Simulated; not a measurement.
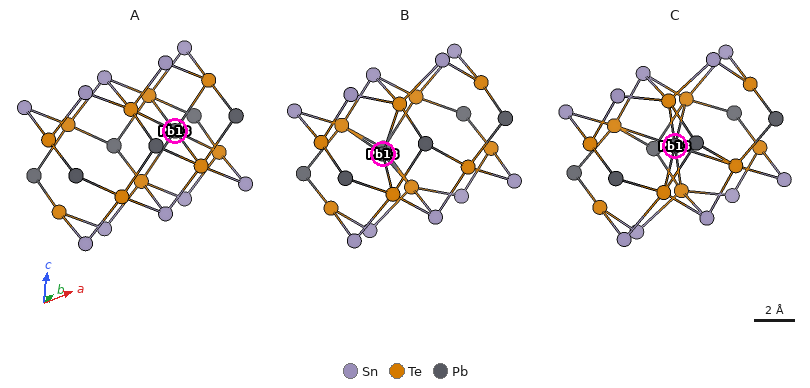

3 geometries from a converged minimum-energy path of a defect cell of composition Sn₄Te₈Pb₃ with a Pb vacancy (15 atoms in the cell), shuffled. Style: ball-and-stick. Shown: the atoms within 5.8 Å of the middle of the path, slightly off an axis. The moving atom is ringed, with any periodic copies. Bonds to atoms that aren't drawn are left out.

Theory: DFT PBEsol, scalar-relativistic, plane waves, PAW. Run with plane-wave cutoff 420 eV; k-point mesh 3 × 3 × 4; Gaussian smearing 0.1 eV; 3 movable images; climbing image from the first iteration; force threshold 0.05 eV/Å; iteration limit 60.

> Which of them lies highest in energy?

C. In order along the path, whose images run from 0 to 4: A (image 0, 0.00 eV), C (image 2, +1.12 eV), B (image 3, +0.49 eV). It is a vacancy jump: a nearby atom moves into the empty site and leaves its own site empty. A Pb atom travels furthest, 4.50 Å from end to end, along −a, on a straight line. At the highest image its nearest neighbour (Te) is 2.95 Å away, against 3.22 Å at the start, and the surrounding atoms stand up to 0.58 Å off the mean of their end positions.

The run took of the order of 30 core-minutes on a shared host.
